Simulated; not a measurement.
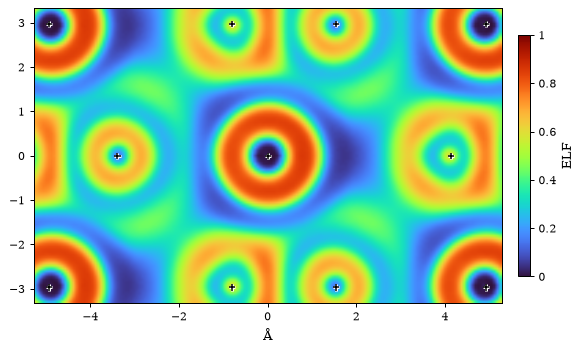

The electron localisation function on a plane through atoms (crosses mark nuclei in the plane).

These are results of DFT LDA, scalar-relativistic, plane waves, PAW, not measurements.

Candidates:
A. LaSi$_{3}$Ru, a = 4.20 Å, b = 4.20 Å, c = 9.85 Å, α = 90.00°, β = 90.00°, γ = 90.00°. Space group I4mm; a cell that goes back to a database of computed crystals (as listed there, or changed since), not necessarily the ambient phase; computed without spin polarisation.
B. MgO (slab), a = 2.94 Å, b = 2.94 Å, c = 27.48 Å, α = 90.00°, β = 90.00°, γ = 90.00°. Not relaxed (largest force 0.4 eV/Å).

Question: Which system is this?

Answer: Candidate A: LaSi$_{3}$Ru on the (110) plane of the conventional cell, which holds La, Si and Ru. Si–Ru (2.33 Å): the ELF peaks at about 0.75 in the valence shell of Si, 0.8 Å from its nucleus, and is about 0.40 at the midpoint. La–Si (3.08 Å): the ELF peaks at about 0.65 in the valence shell of Si, 0.9 Å from its nucleus, and drops to about 0.15 between the two atoms.

Wall time of the runs: LDA single point (14 atoms), 35 s on one thread; LDA cell relaxation (5 atoms), 2.1 min on 2 threads. They ran on Intel Xeon Platinum 8488C (Sapphire Rapids). Each time covers all that its run computed. The hosts were shared, and the program was a development build.
